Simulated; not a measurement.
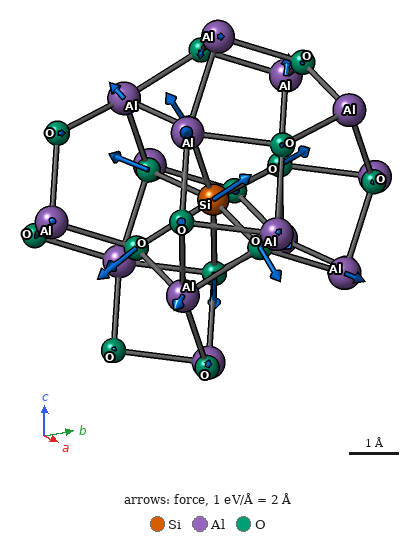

Starting geometry of a defect cell of composition Al15SiO24 with the computed forces as blue arrows. A ball-and-stick model of the atoms within 4.2 Å of the atom that moves most (axes of the cell of the calculation (origin shifted)), seen slightly off an axis.

The calculation used an electronic-structure code, DFT PBE, scalar-relativistic, plane waves, PAW. Settings: plane-wave cutoff 420 eV; k-point mesh 2 × 2 × 2; occupations gaussian; smearing width 0.02 eV; mesh shifted by (0.5, 0.5, 0.5); collinear spin; atoms relaxed in a fixed cell; force threshold 0.03 eV/Å; at most 40 steps.

Q: Is this structure relaxed? If not, where do the atoms go?

A: It isn't relaxed: the largest force vector, on O atoms, is 0.56 eV/Å. The final displacements follow the starting forces only in part (cosine between the two patterns 0.58). The Si atom moves most: 0.23 Å along [1 1 1]. By element the largest moves are Si 0.23 Å, O 0.16 Å, Al 0.08 Å. The lattice vectors keep their values. Among the contacts that change: O–Si 1.991 → 2.305 Å, O–Si 1.874 → 1.765 Å, Al–O 1.991 → 2.090 Å, Al–O 1.874 → 1.808 Å. Among the angles between lasting bonds that change: O–Al–O 79.6° → 89.1°, O–Al–O 164.2° → 173.0°, O–Si–O 101.2° → 106.4°. The energy falls by 0.276 eV per cell of the calculation in 8 accepted moves (10 points after the start). Largest force component: 0.56 eV/Å at the start, 0.0087 eV/Å at the end. The line search rejected the trial step at point 5 of the run, counted from 0. 1 step only repeated the SCF at the same geometry. The run took 62 s on 8 threads of Arm Neoverse V1, with other jobs on the host, peak memory 1 GiB.

Limits of the set-up: the periodic images lie only 7.1 Å apart, so the values are limited by the cell's size.
